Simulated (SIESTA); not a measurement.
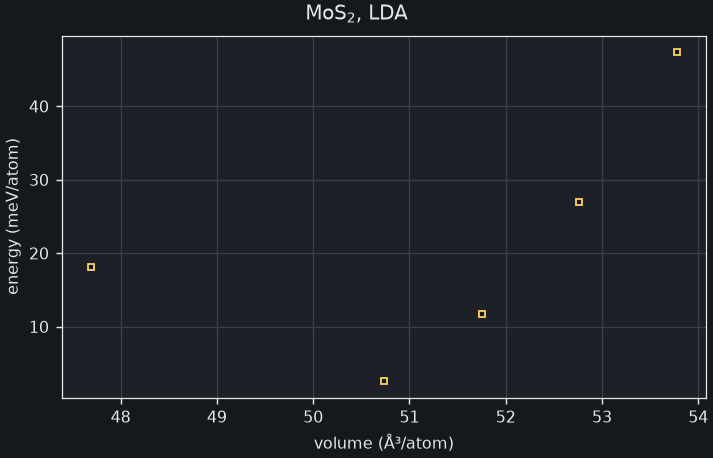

The figure shows the energy against volume for MoS₂, space group P-6m2 (No. 187).

The given structure:
```yaml
crystal:
  lattice:
    - [3.18413, 0.00000, 0.00000]
    - [-1.59206, 2.75753, 0.00000]
    - [0.00000, 0.00000, 17.33460]
  atoms:
    - { symbol: Mo, position: [0.00000, 0.00000, 0.00000] }
    - { symbol: S, position: [0.33333, 0.66667, 0.91051] }
    - { symbol: S, position: [0.33333, 0.66667, 0.08949] }
```

How it was computed, with SIESTA 5.4.2: DFT in numerical atomic orbitals with pseudopotentials, no spin polarisation; energies at scaled volumes of the given cell, shape and fractions fixed, counted from the fit's minimum, third-order Birch-Murnaghan fit. Level: LDA.

- k mesh: 10×10×2
- occupations: Fermi–Dirac
- smearing width: 0.05 eV
- potentials: PseudoDojo 0.4 standard, converted to PSML, two zetas on semicore shells
- program settings: basis DZP, mesh cutoff 800 Ry

The points at volume 48.71 Å³/atom and 49.72 Å³/atom are left out of the plot. What values does the calculation give there?

```json
{"volume (Å³/atom)": "48.71", "energy (meV/atom)": "4.96"}
{"volume (Å³/atom)": "49.72", "energy (meV/atom)": "0.08"}
```

Keep in mind: mulliken charges mean little with such far-reaching orbitals; the atomic fractions, and in a volume scan the shape, are frozen while scaling, which makes layered, chain and framework solids too stiff.

A run of the LDA equation of state behind this (3 atoms in its input) took 15 min on one thread of Intel Xeon at 2.5 GHz (Skylake/Cascade Lake). The host was shared with other jobs.
